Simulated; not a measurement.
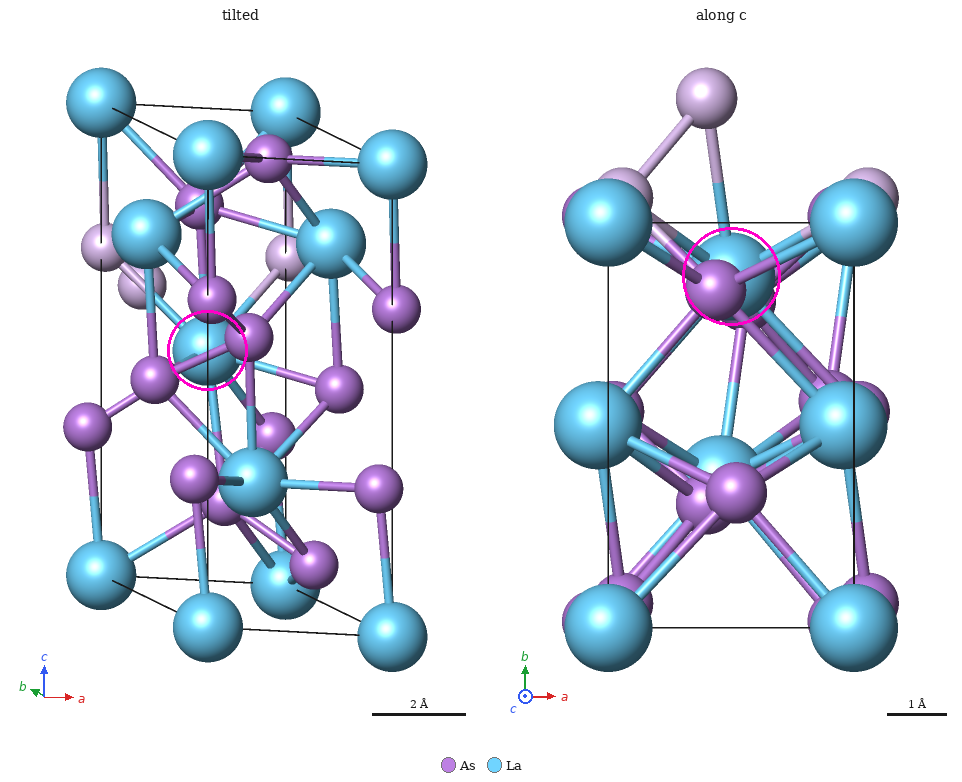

This ball-and-stick model is shown slightly off an axis and along the c axis. The lines enclose the unit cell; boundary atoms appear with their images. The neighbours of the ringed atom that lie outside the box are added in fainter colours.

Lattice: a = 4.25 Å, b = 6.97 Å, c = 10.36 Å, α = 90.00°, β = 96.15°, γ = 90.00°.

Pairs joined by sticks: As–As up to 2.76 Å, As–La up to 3.92 Å (cut-off distances).

What ratio of elements does the structure have?

LaAs2. The cell holds 4 La, 8 As, counting shared atoms by their share.

Look at the ringed atom: what is it and what does it bond to?

It is a lanthanum atom, bonded to nine As at about 3.0 to 3.3 Å.

What extended units do the bonds make?

The bonds build a three-dimensional framework.

Provenance: a structure listed in the Materials Project. The cell was then strained or its atoms displaced on purpose. The program was used for an electronic-structure calculation on it.

At this level of theory the cell isn't at rest (force components up to 0.7 eV/Å), so its distances can differ from those at equilibrium, the more so the softer the solid.

Run time: the PBE single point behind this (12 atoms in its input) took 40 s of wall time on 4 threads of Arm Neoverse V2, with a peak memory of 1.5 GiB. The command was `dft run input.yaml --threads 4 --pin off --max-ram 8192MiB --backend cpu --events-out ev --progress --plain --runs-dir out`. The host was shared, and the program was a development build.
